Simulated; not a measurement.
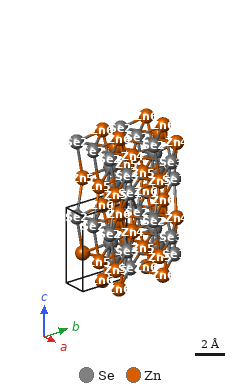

A crystal of ZnSe (set up in C2) (coarse preliminary run), before the relaxation. Style: ball-and-stick. Shown: the cell of the calculation, repeated 2 × 2 × 2 with one cell outlined, slightly off an axis.

Case: 3 Zn put on empty site 1 of 1 host cells, relaxed.

Computed with DFT PBE+D3(BJ), scalar-relativistic, plane waves, PAW.

Input
```yaml
crystal:
  lattice:
    - [4.0727728247, 0.0, 0.0]
    - [-2.0363864123, 3.8852804005, 0.2464780961]
    - [0.0, 0.3581556704, 5.371719415]
  atoms:
    - { symbol: Se, position: [0.2394910155, -0.0147210933, 0.1596947359] }
    - { symbol: Se, position: [-0.003541228, 0.2397691062, 0.8299790721] }
    - { symbol: Se, position: [0.7419685726, 0.7307887073, 0.4894103998] }
    - { symbol: Zn, position: [0.3815283423, -0.0147210932, 0.659694736] }
    - { symbol: Zn, position: [-0.0068474268, 0.3751940352, 0.3268474311] }
    - { symbol: Zn, position: [0.6032374448, 0.5953637784, 0.9925420408] }
basis:
  ecutwfc: 420
kpoints:
  mp_grid: { grid: [6, 6, 4] }
hamiltonian:
  xc: pbe
  dispersion: d3bj
scf:
  occupations: { method: gaussian, width: 0.1 }
output:
  forces: true
  stress: true
  eigenvalues: true
relax:
  adjacent_minimum: "off"
  f_tol: 0.0325
  max_steps: 70
  cell: { stress_tol: 0.24 }
```

Command:
```bash
dft run input.yaml --threads 2 --pin off --max-ram 5120MiB --backend cpu --events-out ev --progress --plain --runs-dir out
```

Where does the relaxation end?

Zn4 moves most relative to the cell: 0.88 Å along −a. By element the largest moves are Zn 0.88 Å, Se 0.86 Å. The drawn cell changes as follows: a 4.073 → 3.955 Å (−2.9 %), b 4.394 → 3.955 Å (−10.0 %), c 5.384 → 9.030 Å (+67.7 %), α 83.4° → 90.0°, γ 117.6° → 120.0°; the volume changes by +44.5 %. Near-neighbour distances that change, for instance: Se2–Zn5 2.707 → 4.515 Å, Se1–Zn4 2.753 → 4.515 Å, Se2–Zn5 (another image) 2.808 → 4.515 Å, Se2–Se3 2.869 → 4.560 Å. Near contacts open: Se1–Zn4 (2.75 → 4.51 Å), Se2–Zn4 (2.45 → 3.74 Å), Se2–Zn5 (2.71 → 4.51 Å), Se2–Zn5 (2.81 → 4.51 Å). Among the angles between lasting bonds that change: Zn4–Se2–Zn6 61.2° → 133.1°, Se2–Zn4–Se3 69.0° → 133.1°, Se1–Zn6–Se2 73.1° → 133.1°. The space group (tolerance 0.01 Å) goes from C2 (No. 5) to P6_422 (No. 181). After 27 accepted moves (31 points after the start) the energy has fallen by 7.264 eV per cell of the calculation. The largest force component goes from 3.5 to 0.0014 eV/Å. The pressure goes from 38.74 to 0.00 GPa. The line search rejected the trial step at point 17 of the run, counted from 0. At 3 points the geometry stayed and the basis and grid were re-selected for the new cell (energy shift of 0.650 eV per cell of the calculation at most each time). Cost: 3.4 min on 2 threads of Intel(R) Xeon(R) 6975P-C (Granite Rapids), on a shared host, peak memory 0.68 GiB.

History of the run:

```json
{"step": "0", "E − E(0), meV/atom": "0.00", "largest force component, eV/Å": "3.4809", "pressure, GPa": "38.74", "volume, Å³/atom": "14.107", "note": ""}
{"step": "1", "E − E(0), meV/atom": "-380.90", "largest force component, eV/Å": "1.6302", "pressure, GPa": "15.49", "volume, Å³/atom": "15.937", "note": ""}
{"step": "2", "E − E(0), meV/atom": "-534.21", "largest force component, eV/Å": "0.6176", "pressure, GPa": "4.54", "volume, Å³/atom": "17.275", "note": ""}
{"step": "3", "E − E(0), meV/atom": "-581.50", "largest force component, eV/Å": "0.1548", "pressure, GPa": "1.64", "volume, Å³/atom": "17.670", "note": ""}
{"step": "4", "E − E(0), meV/atom": "-604.13", "largest force component, eV/Å": "0.0892", "pressure, GPa": "0.69", "volume, Å³/atom": "17.893", "note": ""}
{"step": "5", "E − E(0), meV/atom": "-632.51", "largest force component, eV/Å": "0.1852", "pressure, GPa": "0.03", "volume, Å³/atom": "18.012", "note": ""}
{"step": "6", "E − E(0), meV/atom": "-665.32", "largest force component, eV/Å": "0.3074", "pressure, GPa": "-0.44", "volume, Å³/atom": "17.963", "note": ""}
{"step": "7", "E − E(0), meV/atom": "-699.27", "largest force component, eV/Å": "0.3721", "pressure, GPa": "-1.27", "volume, Å³/atom": "17.808", "note": ""}
{"step": "8", "E − E(0), meV/atom": "-726.79", "largest force component, eV/Å": "0.1790", "pressure, GPa": "-0.89", "volume, Å³/atom": "17.236", "note": ""}
{"step": "9", "E − E(0), meV/atom": "-728.97", "largest force component, eV/Å": "0.1147", "pressure, GPa": "0.32", "volume, Å³/atom": "17.036", "note": ""}
{"step": "10", "E − E(0), meV/atom": "-731.57", "largest force component, eV/Å": "0.0563", "pressure, GPa": "0.38", "volume, Å³/atom": "17.030", "note": ""}
{"step": "11", "E − E(0), meV/atom": "-733.21", "largest force component, eV/Å": "0.1536", "pressure, GPa": "0.08", "volume, Å³/atom": "17.175", "note": ""}
{"step": "12", "E − E(0), meV/atom": "-750.63", "largest force component, eV/Å": "0.7464", "pressure, GPa": "0.41", "volume, Å³/atom": "17.628", "note": ""}
{"step": "13", "E − E(0), meV/atom": "-790.12", "largest force component, eV/Å": "0.8422", "pressure, GPa": "0.67", "volume, Å³/atom": "18.204", "note": ""}
{"step": "14", "E − E(0), meV/atom": "-824.54", "largest force component, eV/Å": "0.6699", "pressure, GPa": "-1.19", "volume, Å³/atom": "19.008", "note": ""}
{"step": "16", "E − E(0), meV/atom": "-866.47", "largest force component, eV/Å": "0.1935", "pressure, GPa": "-0.09", "volume, Å³/atom": "19.196", "note": ""}
{"step": "17", "E − E(0), meV/atom": "-844.71", "largest force component, eV/Å": "0.4760", "pressure, GPa": "-4.60", "volume, Å³/atom": "19.945", "note": "rejected"}
{"step": "18", "E − E(0), meV/atom": "-872.41", "largest force component, eV/Å": "0.0667", "pressure, GPa": "-0.10", "volume, Å³/atom": "19.181", "note": ""}
{"step": "19", "E − E(0), meV/atom": "-873.15", "largest force component, eV/Å": "0.0161", "pressure, GPa": "-0.07", "volume, Å³/atom": "19.145", "note": ""}
{"step": "20", "E − E(0), meV/atom": "-981.40", "largest force component, eV/Å": "0.0188", "pressure, GPa": "5.98", "volume, Å³/atom": "19.145", "note": "same geometry, new basis"}
{"step": "21", "E − E(0), meV/atom": "-1025.39", "largest force component, eV/Å": "0.0285", "pressure, GPa": "5.65", "volume, Å³/atom": "19.203", "note": ""}
{"step": "22", "E − E(0), meV/atom": "-1077.30", "largest force component, eV/Å": "0.0247", "pressure, GPa": "3.44", "volume, Å³/atom": "19.682", "note": ""}
{"step": "23", "E − E(0), meV/atom": "-1121.81", "largest force component, eV/Å": "0.0255", "pressure, GPa": "3.04", "volume, Å³/atom": "19.749", "note": ""}
{"step": "24", "E − E(0), meV/atom": "-1156.92", "largest force component, eV/Å": "0.0220", "pressure, GPa": "2.36", "volume, Å³/atom": "19.869", "note": ""}
{"step": "25", "E − E(0), meV/atom": "-1181.62", "largest force component, eV/Å": "0.0161", "pressure, GPa": "1.47", "volume, Å³/atom": "20.012", "note": ""}
{"step": "27", "E − E(0), meV/atom": "-1195.87", "largest force component, eV/Å": "0.0018", "pressure, GPa": "0.05", "volume, Å³/atom": "20.197", "note": ""}
{"step": "28", "E − E(0), meV/atom": "-1206.73", "largest force component, eV/Å": "0.0019", "pressure, GPa": "0.81", "volume, Å³/atom": "20.197", "note": "same geometry, new basis"}
{"step": "29", "E − E(0), meV/atom": "-1210.10", "largest force component, eV/Å": "0.0013", "pressure, GPa": "0.29", "volume, Å³/atom": "20.314", "note": ""}
{"step": "30", "E − E(0), meV/atom": "-1210.53", "largest force component, eV/Å": "0.0014", "pressure, GPa": "0.00", "volume, Å³/atom": "20.384", "note": ""}
{"step": "31", "E − E(0), meV/atom": "-1210.62", "largest force component, eV/Å": "0.0014", "pressure, GPa": "0.00", "volume, Å³/atom": "20.384", "note": "same geometry, new basis"}
```

After the run, drawn alike:

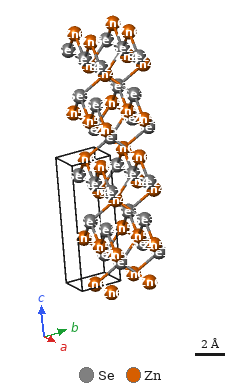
